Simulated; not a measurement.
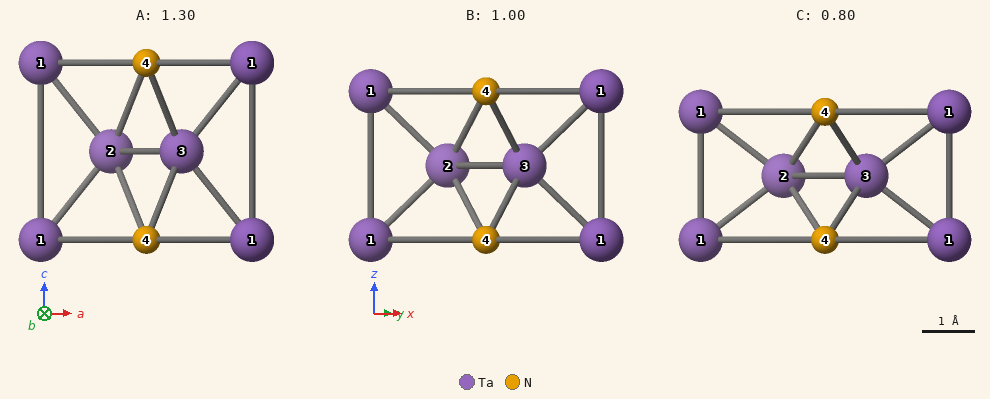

Crystalline TaN (P6/mmm): the ratio of the cell's length along z to its lengths across, counted as 1 for the reference, is changed at fixed volume (a c/a path), with the atoms kept at their fractional coordinates. x, y and z are the Cartesian axes of the input. The picture is a ball-and-stick view of the cell of the calculation, seen along the b axis.

All numbers below come from DFT PBEsol, scalar-relativistic, plane waves, PAW. Settings: plane-wave cutoff 420 eV; k-point mesh 12 × 12 × 18; occupations gaussian; smearing width 0.15 eV; no spin polarisation. Energies (free energies at the smearing named) are counted from the relaxed crystal.

Q: Order these geometries by energy, lowest first.

A: Lowest first: B (the relative ratio 1.00, 0 meV/atom), A (the relative ratio 1.30, 490 meV/atom), C (the relative ratio 0.80, 614 meV/atom). Over the whole scan: the lowest computed point lies at the relative ratio 1.00 (0 meV/atom). The end points stand at 614 meV/atom (0.80) and 490 meV/atom (1.30). The distortion keeps the space group P6/mmm. At the relative ratio 1.30 the cell of the drawing goes a 5.205 → 4.769 Å, b 5.205 → 4.769 Å, c 2.904 → 3.459 Å.

Run times: 9 of the runs behind this (PBEsol single point; inputs of 6 atoms) needed 18 to 26 s of wall time each (median 19 s), on one thread of Arm Neoverse V2. Launch command: `dft run input.yaml --threads 1 --pin off --max-ram 2560MiB --backend cpu --events-out ev --progress --plain --runs-dir out`. The hosts were shared, so the times are rough. The program was a development build.
